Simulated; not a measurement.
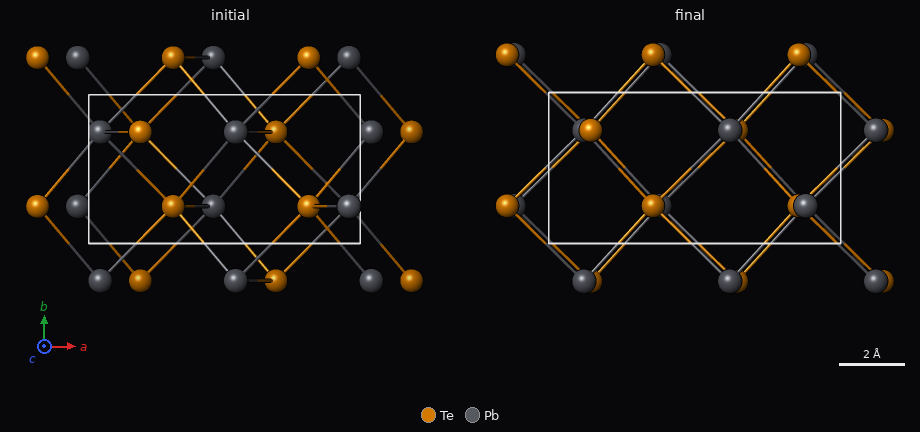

The structure of solid TePb (set up in Pnma) before (left) and after (right) a relaxation, at one scale.

The picture is a ball-and-stick view of the cell of the calculation, seen along the c axis.

Case: volume × 0.97, shape and atoms relaxed.

Level of theory: DFT r2SCAN, scalar-relativistic, plane waves, PAW.

The input:
```yaml
crystal:
  lattice:
    - [8.409087344, 0.0, 0.0]
    - [0.0, 4.6117292696, 0.0]
    - [0.0, 0.0, 6.9990449147]
  atoms:
    - { symbol: Te, position: [0.1896135168, 0.75, 0.1210314052] }
    - { symbol: Te, position: [0.6896135168, 0.75, 0.3789685948] }
    - { symbol: Te, position: [0.3103864832, 0.25, 0.6210314052] }
    - { symbol: Te, position: [0.8103864832, 0.25, 0.8789685948] }
    - { symbol: Pb, position: [0.0411425678, 0.75, 0.7303182783] }
    - { symbol: Pb, position: [0.5411425678, 0.75, 0.7696817217] }
    - { symbol: Pb, position: [0.4588574322, 0.25, 0.2303182783] }
    - { symbol: Pb, position: [0.9588574322, 0.25, 0.2696817217] }
basis:
  ecutwfc: 500
kpoints:
  mp_grid: { grid: [4, 6, 4] }
hamiltonian:
  xc: r2scan
scf:
  occupations: { method: gaussian, width: 0.02 }
output:
  forces: true
  stress: true
  eigenvalues: true
relax:
  adjacent_minimum: "off"
  f_tol: 0.01
  max_steps: 30
  cell: { stress_tol: 0.1, fix: [volume] }
```

Launched with:
```bash
dft run input.yaml --threads 2 --pin off --max-ram 5120MiB --backend cpu --events-out ev --progress --plain --runs-dir out
```

What changed between the two?

The run was cut off at its time limit before the relaxation converged, so the last structure is only a point on the way. The largest moves relative to the cell, 0.72 Å, are those of Pb5, Pb6, Pb7 and Pb8. Pb5 goes along +a. Largest moves by element: Pb 0.72 Å, Te 0.69 Å. The drawn cell changes at constant volume: a 8.409 → 9.047 Å (+7.6 %), b 4.612 → 4.682 Å (+1.5 %), c 6.999 → 6.408 Å (−8.4 %). Near-neighbour distances that change, for instance: Te1–Pb5 4.443 → 3.314 Å, Te1–Pb8 3.188 → 3.372 Å, Te1–Pb7 3.321 → 3.174 Å, Te1–Pb5 (another image) 3.006 → 3.108 Å. New near contacts form: Te1–Pb5 (4.44 → 3.31 Å), Te2–Pb6 (4.44 → 3.31 Å), Te3–Pb7 (4.44 → 3.31 Å), Te4–Pb8 (4.44 → 3.31 Å). Bond angles that change, for instance: Pb6–Te4–Pb8 119.5° → 94.5°, Pb5–Te4–Pb6 147.3° → 169.7°, Pb6–Te4–Pb6 88.0° → 95.0°. The space group stays Pnma (No. 62). Over 8 accepted moves (9 points after the start) the energy falls by 22.8 meV per atom. Largest force component: 0.14 eV/Å at the start, 0.2 eV/Å at the end. Pressure: 1.34 GPa at the start and 1.32 GPa at the end. The line search rejected the trial step at point 4 of the run, counted from 0.

The r2SCAN fixed-volume relaxation behind this (8 atoms in its input) was stopped at its time limit after 8.8 min of wall time on 2 threads of Arm Neoverse V1, with a peak memory of 1.4 GiB. The host was shared with other jobs. The program was a development build.
